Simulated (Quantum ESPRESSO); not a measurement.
**A series of single points on MnBr$_{2}$**

System: MnBr$_{2}$ (P-3m1, 3 atoms in the cell).
Method: Kohn-Sham DFT of a periodic cell, LDA, GBRV 1.5 LDA, spin-polarised (Quantum ESPRESSO 7.5).

The 7 runs differ only in the geometry, by an even scaling of the cell at fixed fractional positions. The structure derives from an entry of the Crystallography Open Database.

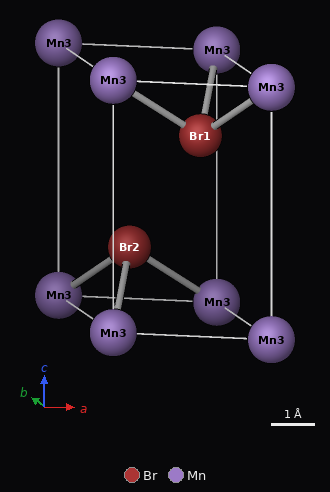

Figure 1. The structure of run 4 (ball-and-stick view of the cell of the calculation, seen slightly off an axis; atoms are numbered from 1 in the order of the input).

### Input of run 4
```
&CONTROL
  calculation = 'scf'
  prefix = 'pwscf'
  outdir = './tmp'
  pseudo_dir = './pseudo'
  tstress = .true.
  disk_io = 'nowf'
/
&SYSTEM
  ibrav = 0
  nat = 3
  ntyp = 2
  ecutwfc = 45
  ecutrho = 360
  nbnd = 25
  occupations = 'smearing'
  smearing = 'fd'
  degauss = 0.00367493
  nspin = 2
  starting_magnetization(1) = 0
  starting_magnetization(2) = 0.2667
/
&ELECTRONS
  conv_thr = 6d-10
  electron_maxstep = 120
  mixing_beta = 0.3
/
ATOMIC_SPECIES
Br    79.9040 br_lda_v1.4.uspp.F.UPF
Mn    54.9380 mn_lda_v1.5.uspp.F.UPF
CELL_PARAMETERS angstrom
   3.8200000000    0.0000000000    0.0000000000
  -1.9100000000    3.3082170425    0.0000000000
   0.0000000000    0.0000000000    6.1900000000
ATOMIC_POSITIONS crystal
Br     0.6666666667    0.3333333333    0.7500000000
Br     0.3333333333    0.6666666667    0.2500000000
Mn     0.0000000000    0.0000000000    0.0000000000
K_POINTS automatic
8 8 5 0 0 0
```

Command:
```bash
OMP_NUM_THREADS=1 mpirun -n 2 pw.x -nk 2 -in pw.in > pw.out
```

Run 3 differs from it as follows:
```diff
-   3.8200000000    0.0000000000    0.0000000000
-  -1.9100000000    3.3082170425    0.0000000000
-   0.0000000000    0.0000000000    6.1900000000
+   3.7943616436    0.0000000000    0.0000000000
+  -1.8971808218    3.2860135746    0.0000000000
+   0.0000000000    0.0000000000    6.1484551241
```

### Results, with one run withheld

| run | volume per atom (Å³) | free energy per atom, from the lowest run given (meV) | pressure (GPa) | gap on the mesh (eV) |
| --- | --- | --- | --- | --- |
| 1 | 24.511 | 0.00 | −0.91 | 0.86 |
| 2 | 25.032 | 4.29 | −1.91 | 0.95 |
| 3 | 25.554 | ? | ? | ? |
| 4 | 26.075 | 21.80 | −3.60 | 1.11 |
| 5 | 26.597 | 34.39 | −4.30 | 1.18 |
| 6 | 27.118 | 49.10 | −4.92 | 1.24 |
| 7 | 27.640 | 65.73 | −5.47 | 1.31 |

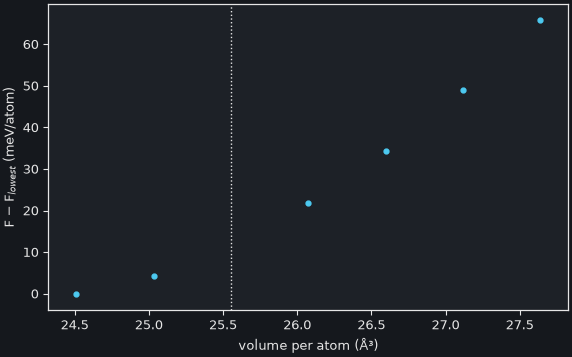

Figure 2. Free energy per atom of the runs given; the dotted line marks run 3.

Estimate the energy of run 3 from the others.

A cubic polynomial in V^(−2/3) (the Birch–Murnaghan form), fitted to the 6 runs given, misses them by at most 0.01 meV per atom. With x = V^(−2/3) − 0.11358 Å⁻², it reads F = 22.9 − 7694.2 x + 6.1016e+05 x² + 1.7282e+06 x³ (meV per atom). At run 3 it gives 11.68 meV per atom, and the run itself gives 11.66. The slope of the fit gives a pressure −dF/dV of −2.71 GPa there, and the run prints −2.80 GPa. The two needn't agree exactly: the fit is approximate, and the printed stress carries an error of its own. The fit has no minimum inside this range. The gap on the mesh goes, without turning, from 0.86 eV in run 1 to 1.31 eV in run 7; run 3 has 1.03 eV. These are gaps of this functional on this mesh, which can miss the band edges; they aren't the measured gap.

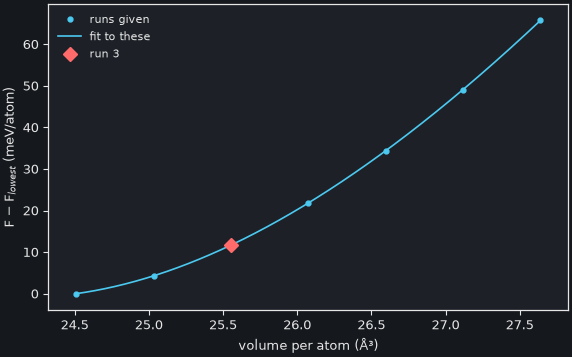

Figure 3. The fit and the withheld run.

### Some lines of the output (run 3)
```
[...]
     total energy              =    -304.38512448 Ry
     total energy              =    -304.41928460 Ry
     total energy              =    -304.42512873 Ry
     total energy              =    -304.42708389 Ry
     total energy              =    -304.42718247 Ry
     total energy              =    -304.42718900 Ry
     total energy              =    -304.42718872 Ry
     total energy              =    -304.42718898 Ry
     total energy              =    -304.42718902 Ry
     the Fermi energy is     5.7826 ev
!    total energy              =    -304.42718902 Ry
     The total energy is F=E-TS. E is the sum of the following terms:
     Computing stress (Cartesian axis) and pressure
          total   stress  (Ry/bohr**3)                   (kbar)     P=      -28.02
```

Notes on the run: negative rho.

Cost: 7 timed runs behind this (LDA single point; inputs of 3 atoms) took 29 to 33 s of wall time each (median 31 s), on 2 MPI ranks of Intel Xeon 6975P-C (Granite Rapids). The hosts were shared with other jobs.
